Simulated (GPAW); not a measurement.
# Ge (Cmmm) in GPAW: equation of state

How stiff is Ge in PBE, and what volume does it want? The cell is scaled to several volumes.

Program: GPAW 26.7.0. These are calculated values, not measurements. Logs are shortened: lines on timing, memory, paths and dates and some standing lists are left out, and cuts for length are marked. The log counts tension as positive stress, the text compression.

## (1) Starting point

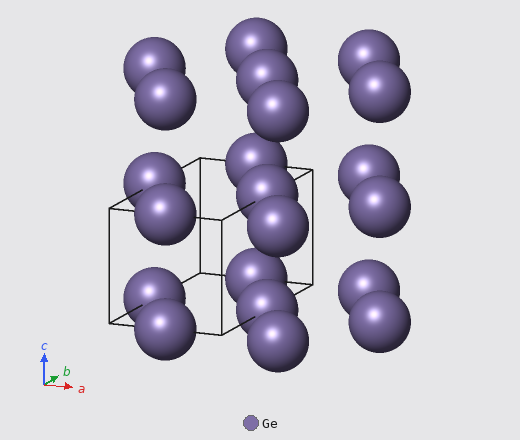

The structure, seen slightly off an axis (germanium purple).

This isn't the form of Ge at room conditions, which is diamond.

## (2) Equation of state, PBE

Contents of run.py:

```python
from ase.eos import EquationOfState
from ase.io import Trajectory, read
from ase.units import GPa
from gpaw import GPAW, PW

atoms = read('Ge.xyz')

traj = Trajectory('eos.traj', 'w')
volumes, energies = [], []
for x in [0.94, 0.96, 0.98, 1.0, 1.02, 1.04, 1.06]:
    a = atoms.copy()
    a.set_cell(atoms.cell * x**(1 / 3), scale_atoms=True)
    calc = GPAW(mode=PW(600),
                xc='PBE',
                kpts={'size': (11, 11, 10), 'gamma': True},
                occupations={'name': 'fermi-dirac', 'width': 0.05},
                nbands=8,
                convergence={'density': 1e-05, 'energy': 1e-05},
                maxiter=150,
                txt=f'eos-{x:.2f}.txt')
    a.calc = calc
    energies.append(a.get_potential_energy(force_consistent=True))
    volumes.append(a.get_volume())
    p = -a.get_stress()[:3].mean() / GPa
    calc.write(f'eos-{x:.2f}.gpw')
    traj.write(a)
    print(f'{x:.2f} {volumes[-1]:10.4f} A^3 {energies[-1]:14.6f} eV {p:9.3f} GPa', flush=True)

v0, e0, B = EquationOfState(volumes, energies, eos='birchmurnaghan').fit()
print(f'V0 = {v0:.4f} A^3, E0 = {e0:.6f} eV, B0 = {B / GPa:.2f} GPa')
```

Contents of Ge.xyz:

```xyz
1
Lattice="1.3971490000 -2.6005160000 0.0000000000 1.3971490000 2.6005160000 0.0000000000 0.0000000000 0.0000000000 2.6982310000" Properties=species:S:1:pos:R:3 pbc="T T T"
Ge     1.3971490000      0.0000000000      0.0000000000
```

Potentials or basis: GPAW PAW data sets (gpaw-data 1.2.1), pw.

Run with:

```sh
$ OMP_NUM_THREADS=1 python run.py
```

The log of the run:

```text
__  _  _
 | _ |_)|_||  |
 |__||  | ||/\| - 26.7.0

Input parameters:
  mode=PW(ecut=600.0),
  convergence={'density': 1e-05, 'energy': 1e-05},
  kpts=MonkhorstPack(size=(11, 11, 10), gamma=True),
  maxiter=150,
  nbands=8,
  occupations=Occupations(name='fermi-dirac', width=0.05),
  xc=XC(name='PBE')

Diagonalizing LCAO Hamiltonian
Converting LCAO to pw mode

       Ge

Atoms  # Å, Bohr magnetons
|   | symbol |        x |         y |        z |    initial magnetic moments |
|---|--------|----------|-----------|----------|-----------------------------|
| 0 |     Ge | 1.368628 | -0.000000 | 0.000000 | ( 0.0000,  0.0000,  0.0000) |

Unit cell  # Å
| periodic |        x |         y |        z |  lengths |     angles |
|----------|----------|-----------|----------|----------|------------|
|      yes | 1.368628 | -2.547429 | 0.000000 | 2.891805 |  90.000000 |
|      yes | 1.368628 |  2.547429 | 0.000000 | 2.891805 |  90.000000 |
|      yes | 0.000000 |  0.000000 | 2.643150 | 2.643150 | 123.505425 |

Number of symmetries: 8
Symmetry operations  # r_c * U_cc + t_c -> r_c
|   | kind |            matrix            |
|---|------|------------------------------|
| 0 |  E   |  1, 0, 0,  0, 1, 0,  0, 0, 1 |
| 1 |  σ   |  1, 0, 0,  0, 1, 0,  0, 0,-1 |
| 2 |  σ   |  0, 1, 0,  1, 0, 0,  0, 0, 1 |
| 3 |  C2  |  0, 1, 0,  1, 0, 0,  0, 0,-1 |
| 4 |  σ   |  0,-1, 0, -1, 0, 0,  0, 0, 1 |
| 5 |  C2  |  0,-1, 0, -1, 0, 0,  0, 0,-1 |
| 6 |  C2  | -1, 0, 0,  0,-1, 0,  0, 0, 1 |
| 7 |  i   | -1, 0, 0,  0,-1, 0,  0, 0,-1 |

BZ-sampling:
  Number of BZ points: 1210
  Number of IBZ points: 216

  Monkhorst-Pack size: [11, 11, 10]
  Monkhorst-Pack shift: [0.0, 0.0, 0.05]

K-points  # in reciprocal-cell coordinates
|     |                                coordinates |     weight |
|-----|--------------------------------------------|------------|
|   0 | (  0.00000000,   0.00000000,   0.00000000) | 0.00082645 |
|   1 | (  0.00000000,   0.00000000,   0.10000000) | 0.00165289 |
|   2 | (  0.00000000,   0.00000000,   0.20000000) | 0.00165289 |
|   3 | (  0.00000000,   0.00000000,   0.30000000) | 0.00165289 |
|   4 | (  0.00000000,   0.00000000,   0.40000000) | 0.00165289 |
|   5 | (  0.00000000,   0.00000000,   0.50000000) | 0.00082645 |
|   6 | (  0.09090909,  -0.09090909,   0.00000000) | 0.00165289 |
|   7 | (  0.09090909,  -0.09090909,   0.10000000) | 0.00330579 |
|   8 | (  0.09090909,  -0.09090909,   0.20000000) | 0.00330579 |
|   9 | (  0.09090909,  -0.09090909,   0.30000000) | 0.00330579 |
| ... |                                            |            |
| 215 | (  0.45454545,   0.45454545,   0.50000000) | 0.00165289 |

Plane wave coefficients: 632
Cutoff: 600.0 eV

Spin-components: 1 (collinear spins)
Bands:           8
Projectors:      5
Spin-degeneracy: 2
Datatype:        complex128

Parallelization:
  kpt:    1
  domain: 1
  band:   1

Density:
  Valence electrons: 4.0
  Components: 1
  Grid points: [18 18 15]
  Charge: 0.0  # |e|

Potential:
  Grid points: [18 18 15]

species:
  Ge:
    name:    Germanium
    Z:       32.0
    valence: 4
    core:    28
    charge:  0.0  # [|e|]
    compensation charges:
      type: gauss
      rc: 0.32  # [Å]
      lmax: 2
    cutoffs:
      filter: 1.77  # [Å]
      core: 3.42  # [Å]
    projectors
    | kind |    occ | energy [eV] | rcut [Å] |
    |------|--------|-------------|----------|
    |   4s |  2.000 |     -11.726 |    1.005 |
    |   4p |  2.000 |      -3.896 |    1.005 |
    |    s |        |      15.485 |    1.005 |
    |    p |        |      23.315 |    1.005 |
    |    d |        |       0.000 |    1.005 |

    Using partial waves for Ge as LCAO basis

Reference energy: -57097.637853  # eV

eigensolver:
  PPCG
  Converge bands: occupied
  niter=2

density mixing:
  MSR1-Mixer
  Pratt-step length: 0.05
  Maximum mixing coefficient: 0.75
  Old densities: 10
  SVD Regularization: 0.005
  Good broyden scale: 1.0
  Trust region scale: 1.0
  Backstep threshold: 4.0
  History deletion threshold: 6.0
  Fourier metric: weight=20.0, sigma=0.015

occupation numbers:
  Fermi-Dirac:
    width: 0.0500  # eV

poisson solver:
  ecut: 4800.0  # eV

xc functional:
  name: PBE with 2 nearest neighbor stencil

convergence criteria:
- Maximum integral of absolute [dens]ity change: 1e-05 electrons / valence electron
- Maximum [total energy] change in last 3 cyles: 1e-05 eV / valence electron
- Maximum integral of absolute [eigenst]ate change: 4e-08 eV^2 / valence electron
maximum number of iterations: 150

SCF iterations
|iter     | |      energy | eigst |  dens |
|---------|-|-------------|-------|-------|
|iter:   1| |   -4.269301 | -0.71 |       |
|iter:   2| |   -4.269175 | -3.19 | -1.21 |
|iter:   3| |   -4.265473 | -3.56 | -1.23 |
|iter:   4| |   -4.265487 | -4.41 | -1.76 |
|iter:   5| |   -4.265484c| -5.58 | -2.65 |
|iter:   6| |   -4.265483c| -7.64c| -3.86 |
|iter:   7| |   -4.265483c| -8.03c| -4.49 |
|iter:   8| |   -4.265483c| -8.86c| -5.21c|

Converged in 8 steps
Energy contributions relative to reference atoms: (reference = -57097.637853)

Energy contributions:
  Kinetic:           9.757122
  Coulomb:          -8.526594
  Zero:             -0.002064
  External:          0.000000
  Xc:               -5.492104
  Entropy:          -0.003687
  Spinorbit:         0.000000
  ----------------------------
  Free energy:      -4.267327
  Extrapolated:     -4.265483

dipole moment: (0.000085, -0.000000, -8.641435)  # |e|*Ang

Fermi level: 8.061
Eigenvalues  # (at kpt = [0.000, 0.000, 0.000])
| band index |      eig [eV] | occ [0-2] |
|------------|---------------|-----------|
|          0 |        -5.278 |     2.000 |
|          1 |        15.137 |     0.000 |
|          2 |        15.702 |     0.000 |
|          3 |        17.329 |     0.000 |
|          4 |        18.350 |     0.000 |
|          5 |        20.772 |     0.000 |
|          6 |        23.079 |     0.000 |
|          7 |        23.643 |     0.000 |

No gap
No difference between direct/indirect transitions

Stress tensor  # eV/Ang^3
|         x |         y |         z |
|-----------|-----------|-----------|
| -0.034136 |  0.000000 |  0.000000 |
|  0.000000 | -0.009970 |  0.000000 |
|  0.000000 |  0.000000 | -0.025829 |

# Writing to eos-0.94.gpw (mode='')
```

Wall time 94 s (1 thread of Arm Neoverse V2, shared host); peak memory 0.18 GiB.

Results:

- Equilibrium volume: 19.38 Å³/atom
- Bulk modulus at fixed shape and positions: 67 GPa
- Pressure derivative of the bulk modulus: 4.6

Energy against volume, from the lowest point:
```tsv
volume (Å³/atom)	energy (meV/atom)
18.431	10.38
18.823	3.24
19.215	0.00
19.607	0.25
19.999	3.62
20.391	9.78
20.783	18.42
```

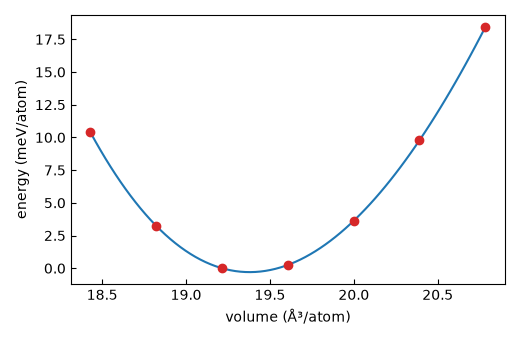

The points and the Birch-Murnaghan fit.

Caveat: the cell was scaled at fixed shape and fractional positions, which overstates the stiffness of a crystal with free parameters, most of all of layers and chains.
